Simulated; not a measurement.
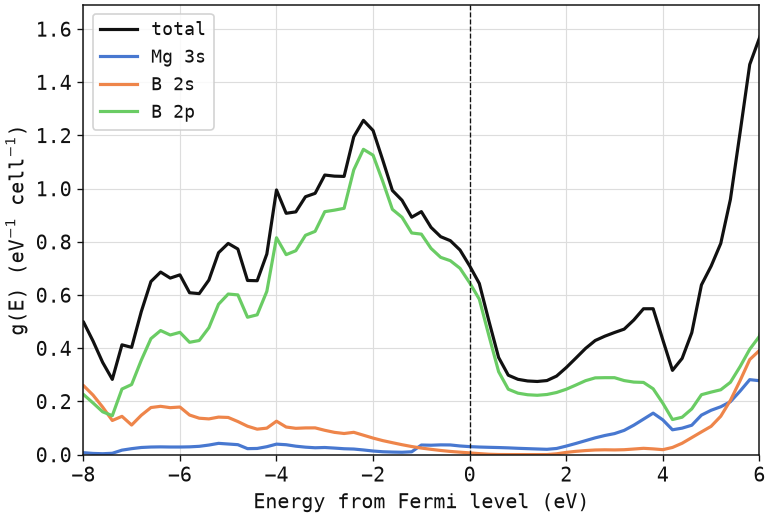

Density of states of MgB2, space group P6/mmm (No. 191), 3 atoms in the cell. Level of theory: DFT, LDA, all-electron LAPW, scalar-relativistic, no spin polarisation, 12×12×9 k mesh. Energies are counted from the Fermi level. The partial curves are projected on atomic shells.

It is a metal. The density of states at the Fermi level is about 0.71 per eV and cell (mean within 0.25 eV), or 0.24 per atom. By projected weight, the states within 0.3 eV of the Fermi level are B 2p almost alone.

The cell is at −8 GPa in this functional.

The run behind this (3 atoms in its input) took 14 s (wall time) on one thread of Intel Xeon Platinum 8488C (Sapphire Rapids), with a peak memory of 0.39 GiB. The host was shared with other jobs. The program was a development build.
